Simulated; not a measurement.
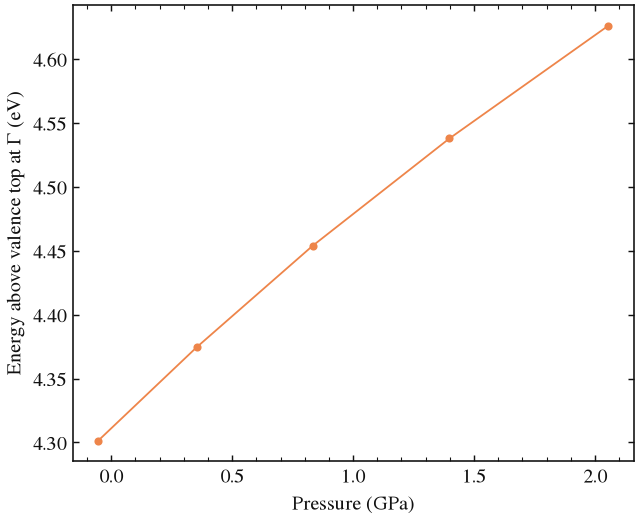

Lowest conduction level at Γ, counted from the valence-band top at Γ.

System: rocksalt KBr, space group Fm-3m (No. 225), 2 atoms in the primitive cell. The cell is scaled uniformly. PBE, all-electron LAPW, no spin polarisation, no spin-orbit coupling, 6×6×6 k mesh, Fermi-Dirac smearing of 0.01 eV.

> How does this level move from −0.1 GPa to 2.1 GPa?

Γ rises by 0.33 eV.

> What is the pressure coefficient?

A straight line through the points has a slope of +154 at Γ (meV per GPa).

The values:
```
pressure  Γ (eV)  volume (Å³/atom)
−0.1 GPa    4.30             37.83
 0.4 GPa    4.37             36.76
 0.8 GPa    4.45             35.69
 1.4 GPa    4.54             34.62
 2.1 GPa    4.63             33.57
```

Spin-orbit coupling is left out, which matters for Br. LDA, GGA and most meta-GGA functionals understate gaps.

Cost: 5 timed runs behind this (inputs of 2 atoms) took 2.7 to 5.8 s of wall time each (median 2.7 s), on one thread (processor not recorded). The program was a development build.
